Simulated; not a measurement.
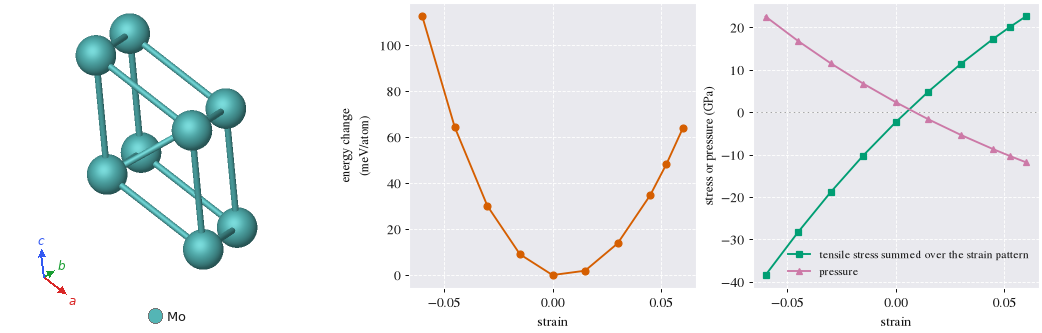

Computed with an electronic-structure code: homogeneous strain of a crystal along one Voigt pattern with engineering shear, fractional coordinates fixed, by plane-wave density functional theory with PAW datasets, free energies less that of the undisturbed cell, pressure positive in compression; scalar-relativistic. Level: r2SCAN, no spin polarisation.

- wave cutoff: 500 eV
- k mesh: 22×22×22
- occupations: Gaussian
- smearing width: 0.15 eV
- k shift: (0, 0, 0) (mesh steps)
- start: as given
- strain pattern: (0, 1, 0, 0, 0, 0) (xx yy zz yz xz xy with engineering shear)

The given structure:
```yaml
crystal:
  lattice:
    - [-1.57100, 1.57100, 1.57100]
    - [1.57100, -1.57100, 1.57100]
    - [1.57100, 1.57100, -1.57100]
  atoms:
    - { symbol: Mo, position: [0.00000, 0.00000, 0.00000] }
```

**Figure.** Energy change, tensile stress summed over the strain pattern and pressure against strain for Mo, space group Im-3m (No. 229). The cell is drawn beside the plot.

The energy rises on both sides of the starting structure, which is therefore the lowest of these points. The energy change is 113 meV/atom at strain −0.0600 and 64 meV/atom at 0.0600; the lowest computed point is at strain 0.0000 (0 meV/atom). The tensile stress summed over the strain pattern rises from −38.4 GPa at strain −0.0600 to 22.6 GPa at 0.0600, and changes sign near 0.005. The pressure falls from 22.6 GPa at strain −0.0600 to −11.8 GPa at 0.0600, and changes sign near 0.009. The slope of stress against strain at the start, which at zero pressure is the clamped-ion constant C22, is 503 GPa.

Limits of the calculation: reference crystal is not relaxed.

Run times: 10 of the runs behind this (r2SCAN single point) needed 9.9 to 15 s of wall time each (median 12 s), on one thread of Arm Neoverse V1 or Intel Xeon Platinum 8488C (Sapphire Rapids). Launch command: `dft run input.yaml --threads 1 --pin off --max-ram 2560MiB --backend cpu --events-out ev --progress --plain --runs-dir out`. The hosts were shared with other jobs. The program was a development build.
